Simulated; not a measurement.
# Geometry relaxation of SrHfN₂ (part 1 of 2)

System: SrHfN₂ (R-3m, 4 atoms in the cell).
Method: DFT revPBE + D4, scalar-relativistic, plane waves, PAW, no spin polarisation.

The structure derives from a Materials Project entry. It belongs to a series of runs on one base structure; here: volume × 1.02. Figures and captions count atoms from 1; the log counts them from 0 in places.

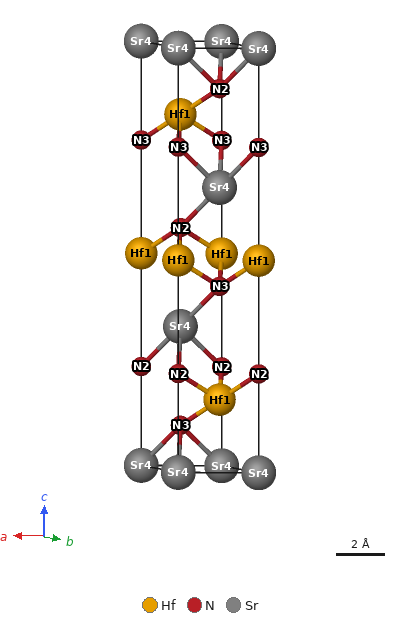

Figure 1. The input geometry (ball-and-stick view of the cell 3 times as large as that of the calculation, set on its symmetry axes, seen at an oblique angle; atoms are numbered from 1 in the order of the input). An atom can appear more than once, as a periodic image. Near neighbours in the periodic cell (some may lie outside the picture): Hf has 6 N at 2.27 Å; N has 3 Hf at 2.27 Å and 3 Sr at 2.63 Å; Sr has 6 N at 2.63 Å.

## Summary

| quantity | value |
| --- | --- |
| outcome | converged |
| space group (tolerance 0.01 Å) | R-3m (166) |
| electrons treated | 46 |
| free energy | −20056.1958 eV |
| dispersion energy | −1.5582 eV |
| Fermi energy | 14.615 eV |
| gap on the k-point mesh | 0.36 eV |
| pressure | −2.94 GPa |
| final volume | 57.85 Å³ |
| largest force (length of the vector) at the end | under 0.001 eV/Å |
| final cell | a = 6.235 Å, b = 6.235 Å, c = 6.235 Å, α = 31.24°, β = 31.24°, γ = 31.24° |
| hardware | 4 threads of Arm Neoverse V1, 24 GiB of memory available, shared host |
| wall time | 9.8 s (CPU time 36 s) |
| peak memory | 0.45 GiB |

Spin–orbit coupling is left out, which matters for Hf.

## Input file
```yaml
crystal:
  lattice:
    - [1.6784660258, 0.9690628118, 5.9275747239]
    - [-1.6784660258, 0.9690628118, 5.9275747239]
    - [0.0, -1.9381256236, 5.9275747239]
  atoms:
    - { symbol: Hf, position: [0.5, 0.5, 0.5] }
    - { symbol: "N", position: [0.2330766083, 0.2330766083, 0.2330766083] }
    - { symbol: "N", position: [0.7669233917, 0.7669233917, 0.7669233917] }
    - { symbol: Sr, position: [0.0, 0.0, 0.0] }
basis:
  ecutwfc: 420
  ecutrho_ratio: 4
kpoints:
  mp_grid: { grid: [8, 8, 8] }
hamiltonian:
  xc: revpbe
  dispersion: d4
scf:
  occupations: { method: gaussian, width: 0.05 }
output:
  forces: true
  stress: true
  eigenvalues: true
relax:
  f_tol: 0.01
  max_steps: 40
  cell: { stress_tol: 0.1, fix: [volume] }
```

Run as:
```bash
dft run input.yaml --threads 4 --pin off --max-ram 8192MiB --backend cpu --events-out ev --progress --plain --runs-dir out
```

## Output
```
basis.fft_grid_basis auto: the FFT boxes are laid along the combinations [[1, 0, -1], [0, 1, -1], [0, 0, 1]] of the cell's own vectors, 3.357, 3.357 and 6.236 Å long. The dense box has 24×24×45 points. Along the cell's own vectors, as sized, it would have 45×45×45, 3.52 times as many. Of the 12 symmetry operations that the crystal satisfies within crystal.symmetry.tolerance (time reversal apart; of a slab, those that keep its plane) the dense box along the cell's own vectors carries 12, and the one as laid loses 8 of those. basis.fft_grid_basis: typed keeps the cell's own vectors: state it where this run's energies or levels are differenced outside the engine with another run's, or held beside a run that keeps those vectors.
Engine: dft, aarch64-unknown-linux-gnu
Pseudopotentials: kind: paw
Pseudopotential: Hf, paw, valence charge 26, recommended cutoff 420 eV (normal), Hf.paw
Pseudopotential: N, paw, valence charge 5, recommended cutoff 420 eV (normal), N.paw
Pseudopotential: Sr, paw, valence charge 10, recommended cutoff 420 eV (normal), Sr.paw
Functional definition: revPBE
  parameter kappa = 1.245
  parameter beta = 0.06672455060314922
  exchange = pbe_x(kappa = kappa, mu = beta*pi^2/3)
  correlation = pbe_c(beta = beta)
Crystal: 4 atoms, lattice volume = 57.849 Å³
Basis set: ecut = 420 eV, 1135 PW (Γ), FFT grids on a1−a3, a2−a3, a3, exchange–correlation on 48×48×90 points (8 copies of the dense FFT grid, shifted against one another)
Bands: 28, of which v1, the nominal top of the filled ones, is band 23 counted from 1 (22 counted from 0)
Symmetry: 12 space group operations
Space group: R-3m (ITA 166), of the structure as read, at distance tolerance 3.9e-5 Å
k-points: 65 of 512
Non-local potential: Hf, projectors of the file, l = 0: 3, l = 1: 2, l = 2: 2, l = 3: 3
Non-local potential: N, projectors of the file, l = 0: 2, l = 1: 2, l = 2: 1
Non-local potential: Sr, projectors of the file, l = 0: 3, l = 1: 2, l = 2: 2
PAW form: soft (Blöchl's): semilocal exchange-correlation on the pseudo side does not see the compensation charge
PAW frozen core: Hf, regenerated for the run's functional, and the local potential with it (the file was generated under x = pbe(κ = 0.804, μ = 0.2195149727645171), c = pbe(β = 0.06672455060314922))
PAW frozen core: N, regenerated for the run's functional, and the local potential with it (the file was generated under x = pbe(κ = 0.804, μ = 0.2195149727645171), c = pbe(β = 0.06672455060314922))
PAW frozen core: Sr, regenerated for the run's functional, and the local potential with it (the file was generated under x = pbe(κ = 0.804, μ = 0.2195149727645171), c = pbe(β = 0.06672455060314922))
PAW one-centre angular grid: Hf, 590 points (default); XC on 64 Gauss nodes
PAW one-centre angular grid: N, 110 points (default); XC on 64 Gauss nodes
PAW one-centre angular grid: Sr, 110 points (default); XC on 64 Gauss nodes
Initial density: superposition of atomic densities (neutral atoms: chi_scale 0, normalization atom), corrected by the library's trained network
Initial wavefunctions: pseudopotential atomic-orbital guess
Functional: x = revpbe(κ = 1.245, μ = 0.2195149727645171), c = pbe(β = 0.06672455060314922)
SCF iter   1: F=—  HF=-20056.193827 eV  |F-HF|=—  |Δ(HF+E_count)|=         —  Δρ=2.99e-3  dr2=7.99e-3  ethr=1.77e-3  ⟨swp⟩=7.4  Hψ=8936  notcnv=0
preconditioner: auto → Resta (q_TF=auto, 2.626 Å⁻¹)  ε∞=4.7  [insulator: Δε(μ)=0.350 eV  Ē_g=16.474 eV  σ=0.050 eV  W_gap=1.00  n_scr=22 (ndim 8)  ℏωp=31.6 eV  f_vac=0.000  D(μ)=0.00/eV (n_scr^D=0)  ε∞_Penn≈4.7]
SCF iter   2: F=—  HF=-20056.195763 eV  |F-HF|=—  |Δ(HF+E_count)|=   1.94e-3  Δρ=1.94e-3  dr2=3.07e-3  ethr=1.74e-5  ⟨swp⟩=2.2  Hψ=3366  notcnv=0  defer=5
SCF iter   3: F=—  HF=-20056.195357 eV  |F-HF|=—  |Δ(HF+E_count)|=   4.06e-4  Δρ=8.02e-4  dr2=4.59e-4  ethr=6.68e-6  ⟨swp⟩=2.0  Hψ=2151  notcnv=0  defer=5
SCF iter   4: F=—  HF=-20056.195358 eV  |F-HF|=—  |Δ(HF+E_count)|=   9.92e-7  Δρ=2.76e-4  dr2=1.07e-4  ethr=9.97e-7  ⟨swp⟩=2.7  Hψ=3090  notcnv=0  defer=5
SCF iter   5: F=—  HF=-20056.195341 eV  |F-HF|=—  |Δ(HF+E_count)|=   1.71e-5  Δρ=1.32e-4  dr2=1.53e-5  ethr=2.34e-7  ⟨swp⟩=2.0  Hψ=2976  notcnv=0  defer=5
SCF iter   6: F=—  HF=-20056.195346 eV  |F-HF|=—  |Δ(HF+E_count)|=   4.93e-6  Δρ=4.17e-5  dr2=1.49e-6  ethr=3.32e-8  ⟨swp⟩=2.0  Hψ=2740  notcnv=0  defer=6
SCF iter   7: F=—  HF=-20056.195346 eV  |F-HF|=—  |Δ(HF+E_count)|=   3.38e-7  Δρ=1.98e-5  dr2=4.20e-7  ethr=3.23e-9  ⟨swp⟩=2.1  Hψ=2459  notcnv=0  defer=6
SCF iter   8: F=-20056.195347 eV  HF=-20056.195347 eV  |F-HF|=8.69e-9  |Δ(HF+E_count)|=   1.29e-7  Δρ=3.47e-6  dr2=2.12e-8  ethr=2.17e-10  ⟨swp⟩=7.7  Hψ=9095  notcnv=0
SCF 1 converged in 8 iterations: F = -20056.195347 eV  dr2 = 2.12e-8
  greatest PAW one-centre occupation: 0.999 electrons in one spin orbital (limit 2), on the Hf atom at site 0 (counted from 0), in its partial waves of l = 0
relax step   1: F+E_penalty+E_count = -20056.19534656 eV  Δ(F+E_penalty+E_count) = +0.000e0 eV  max|allowed force component| = 9.352e-2 eV/Å  Δτ_max = 0.0000 Å  P = -3.078 GPa  Ω = 57.849 Å³  fix = [volume]  reactions: volume -3.078 GPa  (8 SCF iters, dr2 threshold 1.00e-7 eV, accepted)
Initial density: handed on by an earlier stage of this run
Initial wavefunctions: those handed on with the density
iter 1 solved again at ethr=8.08e-7 eV; its pass at ethr=3.10e-3 eV (dr2=3.72e-4 eV) is discarded
SCF iter   1: F=—  HF=-20056.194974 eV  |F-HF|=—  |Δ(HF+E_count)|=         —  Δρ=6.03e-4  dr2=3.53e-4  ethr=8.08e-7  ⟨swp⟩=2.1  Hψ=10062  notcnv=0
preconditioner: auto → Resta (q_TF=auto, 2.626 Å⁻¹)  ε∞=4.7  [insulator: Δε(μ)=0.374 eV  Ē_g=16.481 eV  σ=0.050 eV  W_gap=1.00  n_scr=22 (ndim 8)  ℏωp=31.6 eV  f_vac=0.000  D(μ)=0.00/eV (n_scr^D=0)  ε∞_Penn≈4.7]
SCF iter   2: F=—  HF=-20056.194941 eV  |F-HF|=—  |Δ(HF+E_count)|=   3.31e-5  Δρ=2.73e-4  dr2=5.29e-5  ethr=7.68e-7  ⟨swp⟩=2.0  Hψ=2213  notcnv=0
SCF iter   3: F=—  HF=-20056.194942 eV  |F-HF|=—  |Δ(HF+E_count)|=   5.06e-7  Δρ=1.30e-4  dr2=8.12e-6  ethr=1.15e-7  ⟨swp⟩=2.0  Hψ=2764  notcnv=0
SCF iter   4: F=—  HF=-20056.194943 eV  |F-HF|=—  |Δ(HF+E_count)|=   1.15e-6  Δρ=3.82e-5  dr2=6.87e-7  ethr=1.77e-8  ⟨swp⟩=2.0  Hψ=2641  notcnv=0
SCF iter   5: F=-20056.194943 eV  HF=-20056.194944 eV  |F-HF|=6.28e-8  |Δ(HF+E_count)|=   5.55e-7  Δρ=8.98e-6  dr2=4.40e-8  ethr=8.70e-10  ⟨swp⟩=6.7  Hψ=8404  notcnv=0
SCF 2 converged in 5 iterations: F = -20056.194943 eV  dr2 = 4.40e-8
relax step   2: F+E_penalty+E_count = -20056.19494345 eV  Δ(F+E_penalty+E_count) = +4.031e-4 eV  max|allowed force component| = 1.073e-1 eV/Å  Δτ_max = 0.0112 Å  P = -2.768 GPa  Ω = 57.849 Å³  energy of the carried Pulay correction = -1.919e-17 eV  fix = [volume]  (5 SCF iters, dr2 threshold 4.00e-7 eV, rejected (line search))
iter 1 solved again at ethr=1.72e-7 eV; its pass at ethr=3.10e-3 eV (dr2=7.90e-5 eV) is discarded
SCF iter   1: F=—  HF=-20056.195821 eV  |F-HF|=—  |Δ(HF+E_count)|=         —  Δρ=3.36e-4  dr2=5.88e-5  ethr=1.72e-7  ⟨swp⟩=3.0  Hψ=11181  notcnv=0
preconditioner: auto → Resta (q_TF=auto, 2.626 Å⁻¹)  ε∞=4.7  [insulator: Δε(μ)=0.353 eV  Ē_g=16.482 eV  σ=0.050 eV  W_gap=1.00  n_scr=22 (ndim 8)  ℏωp=31.6 eV  f_vac=0.000  D(μ)=0.00/eV (n_scr^D=0)  ε∞_Penn≈4.7]
SCF iter   2: F=—  HF=-20056.195830 eV  |F-HF|=—  |Δ(HF+E_count)|=   9.41e-6  Δρ=1.68e-4  dr2=1.09e-5  ethr=1.28e-7  ⟨swp⟩=2.0  Hψ=2507  notcnv=0
SCF iter   3: F=—  HF=-20056.195824 eV  |F-HF|=—  |Δ(HF+E_count)|=   5.73e-6  Δρ=7.87e-5  dr2=2.34e-6  ethr=2.36e-8  ⟨swp⟩=2.0  Hψ=2464  notcnv=0
SCF iter   4: F=—  HF=-20056.195828 eV  |F-HF|=—  |Δ(HF+E_count)|=   3.61e-6  Δρ=1.69e-5  dr2=1.65e-7  ethr=5.09e-9  ⟨swp⟩=2.0  Hψ=2979  notcnv=0
SCF iter   5: F=—  HF=-20056.195828 eV  |F-HF|=—  |Δ(HF+E_count)|=   1.39e-7  Δρ=7.75e-6  dr2=3.53e-8  ethr=3.58e-10  ⟨swp⟩=2.0  Hψ=3311  notcnv=0
SCF iter   6: F=—  HF=-20056.195828 eV  |F-HF|=—  |Δ(HF+E_count)|=   3.26e-8  Δρ=2.53e-6  dr2=3.11e-9  ethr=7.68e-11  ⟨swp⟩=2.2  Hψ=3328  notcnv=0
SCF iter   7: F=—  HF=-20056.195828 eV  |F-HF|=—  |Δ(HF+E_count)|=  8.88e-10  Δρ=6.32e-7  dr2=2.82e-10  ethr=6.75e-12  ⟨swp⟩=2.0  Hψ=2992  notcnv=0
SCF iter   8: F=-20056.195828 eV  HF=-20056.195828 eV  |F-HF|=7.28e-12  |Δ(HF+E_count)|=  1.16e-10  Δρ=1.59e-7  dr2=1.38e-11  ethr=1.00e-12  ⟨swp⟩=5.0  Hψ=6750  notcnv=0
SCF 3 converged in 8 iterations: F = -20056.195828 eV  dr2 = 1.38e-11
relax step   3: F+E_penalty+E_count = -20056.19582821 eV  Δ(F+E_penalty+E_count) = -4.816e-4 eV  max|allowed force component| = 2.519e-3 eV/Å  Δτ_max = 0.0055 Å  P = -2.937 GPa  Ω = 57.849 Å³  energy of the carried Pulay correction = +3.837e-17 eV  fix = [volume]  reactions: volume -2.937 GPa  (8 SCF iters, accepted)
iter 1 solved again at ethr=9.70e-9 eV; its pass at ethr=3.10e-3 eV (dr2=4.46e-6 eV) is discarded
SCF iter   1: F=—  HF=-20056.195843 eV  |F-HF|=—  |Δ(HF+E_count)|=         —  Δρ=5.11e-5  dr2=3.14e-6  ethr=9.70e-9  ⟨swp⟩=3.0  Hψ=11080  notcnv=0
preconditioner: auto → Resta (q_TF=auto, 2.626 Å⁻¹)  ε∞=4.7  [insulator: Δε(μ)=0.359 eV  Ē_g=16.484 eV  σ=0.050 eV  W_gap=1.00  n_scr=22 (ndim 8)  ℏωp=31.6 eV  f_vac=0.000  D(μ)=0.00/eV (n_scr^D=0)  ε∞_Penn≈4.7]
SCF iter   2: F=—  HF=-20056.195848 eV  |F-HF|=—  |Δ(HF+E_count)|=   5.29e-6  Δρ=2.66e-5  dr2=5.48e-7  ethr=6.83e-9  ⟨swp⟩=2.0  Hψ=2182  notcnv=0
SCF iter   3: F=—  HF=-20056.195848 eV  |F-HF|=—  |Δ(HF+E_count)|=   2.52e-9  Δρ=8.10e-6  dr2=2.63e-8  ethr=1.07e-10  ⟨swp⟩=4.2  Hψ=9086  notcnv=0
SCF iter   4: F=-20056.195848 eV  HF=-20056.195848 eV  |F-HF|=4.54e-9  |Δ(HF+E_count)|=   1.69e-8  Δρ=4.89e-6  dr2=1.07e-8  ethr=5.71e-11  ⟨swp⟩=4.3  Hψ=6275  notcnv=0
SCF 4 converged in 4 iterations: F = -20056.195848 eV  dr2 = 1.07e-8
relax step   4: F+E_penalty+E_count = -20056.19584833 eV  Δ(F+E_penalty+E_count) = -2.012e-5 eV  max|allowed force component| = 4.846e-5 eV/Å  Δτ_max = 0.0002 Å  P = -2.939 GPa  Ω = 57.849 Å³  energy of the carried Pulay correction = +3.837e-17 eV  fix = [volume]  reactions: volume -2.939 GPa  (4 SCF iters, dr2 threshold 4.94e-8 eV, accepted)
Initial wavefunctions: pseudopotential atomic-orbital guess (no wavefunctions were taken with the density)
iter 1 solved again at ethr=2.39e-6 eV; its pass at ethr=3.10e-3 eV (dr2=1.10e-3 eV) is discarded
SCF iter   1: F=—  HF=-20056.195820 eV  |F-HF|=—  |Δ(HF+E_count)|=         —  Δρ=7.39e-6  dr2=2.53e-8  ethr=2.39e-6  ⟨swp⟩=3.2  Hψ=13427  notcnv=0
eigensolver tolerance schedule: the retry pair's looser diagonalisation over-reported the residual by 43404.31 of it (diagonalisation noise at an unbounded share of the residual, at the tolerance the schedule requests for it); recorded, not acted on — ethr = c·dr2/N_el stays at c = 1.0e-1
SCF iter   2: F=—  HF=-20056.195826 eV  |F-HF|=—  |Δ(HF+E_count)|=   5.69e-6  Δρ=4.86e-6  dr2=1.15e-8  ethr=5.50e-11  ⟨swp⟩=4.0  Hψ=5544  notcnv=0
SCF iter   3: F=—  HF=-20056.195826 eV  |F-HF|=—  |Δ(HF+E_count)|=  5.20e-10  Δρ=2.63e-6  dr2=2.83e-9  ethr=2.49e-11  ⟨swp⟩=2.0  Hψ=2207  notcnv=0
SCF iter   4: F=—  HF=-20056.195826 eV  |F-HF|=—  |Δ(HF+E_count)|=   2.02e-9  Δρ=7.71e-7  dr2=4.43e-10  ethr=6.15e-12  ⟨swp⟩=2.0  Hψ=3146  notcnv=0
SCF iter   5: F=-20056.195826 eV  HF=-20056.195826 eV  |F-HF|=1.09e-10  |Δ(HF+E_count)|=  5.82e-11  Δρ=5.10e-7  dr2=1.47e-10  ethr=1.00e-12  ⟨swp⟩=6.2  Hψ=7920  notcnv=0
SCF 5 converged in 5 iterations: F = -20056.195826 eV  dr2 = 1.47e-10
relax step   5: F+E_penalty+E_count = -20056.19582611 eV  Δ(F+E_penalty+E_count) = +2.222e-5 eV  max|allowed force component| = 7.859e-5 eV/Å  Δτ_max = 0.0000 Å  P = -2.938 GPa  Ω = 57.849 Å³  fix = [volume]  reactions: volume -2.938 GPa  stress off target by 1.10e-3 GPa on what of the cell is left free  SCF on the basis re-selected at this cell (its energy is not comparable with the rows above)  (5 SCF iters)
```
